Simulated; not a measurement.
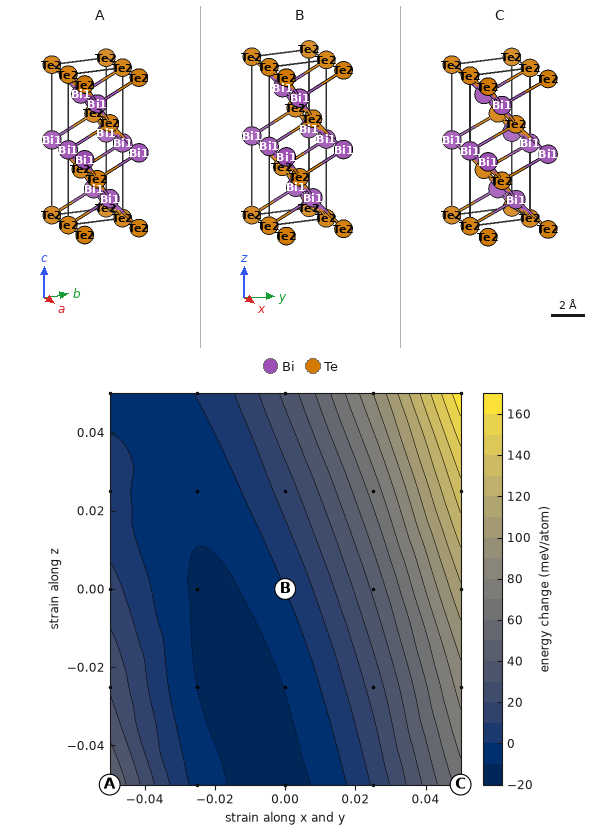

Solid BiTe (R-3m): the cell is strained equally along x and y and separately along z, with the atoms kept at their fractional coordinates. x, y and z are the Cartesian axes of the input. The map is interpolated between the computed points (dots). The lettered frames are marked on it. Style: ball-and-stick. Shown: the conventional cell (3 times the calculation's cell), repeated 2 × 1 × 1 with one cell outlined, slightly off an axis. Lengths and directions refer to the drawn axes.

Computed with DFT PBEsol, scalar-relativistic, plane waves, PAW. (plane-wave cutoff 420 eV; k-point mesh 12 × 12 × 12; occupations gaussian; smearing width 0.15 eV; no spin polarisation). Energies (free energies at the smearing named) are counted from the cell as listed in its source, which wasn't relaxed.

### What does the map show?

In pairs of (strain along x and y; strain along z): the lowest computed point lies at (0.000, −0.050) (−13.5 meV/atom), the highest at (0.050, 0.050) (167.5 meV/atom). It lies on the edge of the grid, so the true minimum may be outside the range scanned. The pressure runs from −6.9 GPa at (0.050, 0.050) to 7.3 GPa at (−0.050, −0.050). The frames lie at A (−0.050, −0.050): 50.9 meV/atom, B (0.000, 0.000): 0.0 meV/atom, C (0.050, −0.050): 64.6 meV/atom.

Timing: 23 of the runs behind this (PBEsol single point; inputs of 2 atoms) took 9.4 to 29 s of wall time each (median 12 s), on one thread of Arm Neoverse V2 or Intel Xeon at 2.5 GHz (Skylake/Cascade Lake). Launch command: `dft run input.yaml --threads 1 --pin off --max-ram 2560MiB --backend cpu --events-out ev --progress --plain --runs-dir out`. The hosts were shared with other jobs. The program was a development build.
